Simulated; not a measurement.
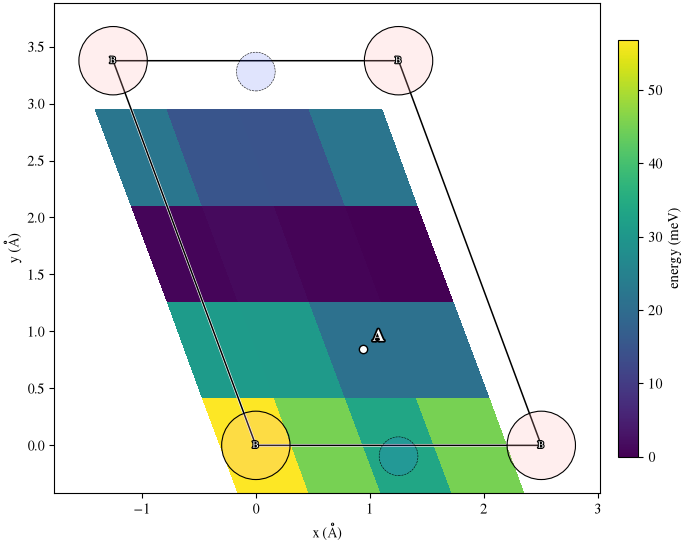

CO on a BN(101) slab cut from the R3m phase, its upper half relaxed before the scan (12 atoms of substrate and one adsorbate in a 2 × 1 cell). CO (O end down) is moved over the surface cell at a fixed height above a rigid substrate; the origin of the map has the adsorbate above B11; the height is held at 2.90 Å. Places are given modulo a cell vector. The map is drawn in real space over the plane of the surface. The scan uses a 4 × 4 grid. Places are given in fractions of the 1 × 1 surface cell. Energies are in meV, from the lowest grid point. At a fixed height the lowest place need not be the adsorption site. Level of theory: DFT PBE+D3(BJ), scalar-relativistic, plane waves, PAW. Settings: cutoff 420 eV, k-mesh 6×8×1, gaussian smearing 0.05 eV, no spin polarisation.

Drawn: one coloured cell a grid point, labelled circles for the atoms of the top layer and small ones for the second layer, the outline of one cell of the plane, the point A.

Is A at rest? If not, where is it pushed?

Answer. A, at (2/4, 1/4) of the cell vectors, is not a stationary point. The computed force is 0.037 eV/Å in the plane, pointing up in the picture (components 0.012 and 0.035 eV/Å).

PAW datasets: the set soft_1.

Run time: a run of the calculation behind this (14 atoms in its input) took 37 min of wall time on one thread of Intel Xeon Platinum 8259CL (Skylake/Cascade Lake). Launch command: `dft run input.yaml --threads 1 --pin off --max-ram 3072MiB --backend cpu --events-out ev --progress --plain --runs-dir out`. The host was shared with other jobs. The program was a development build.
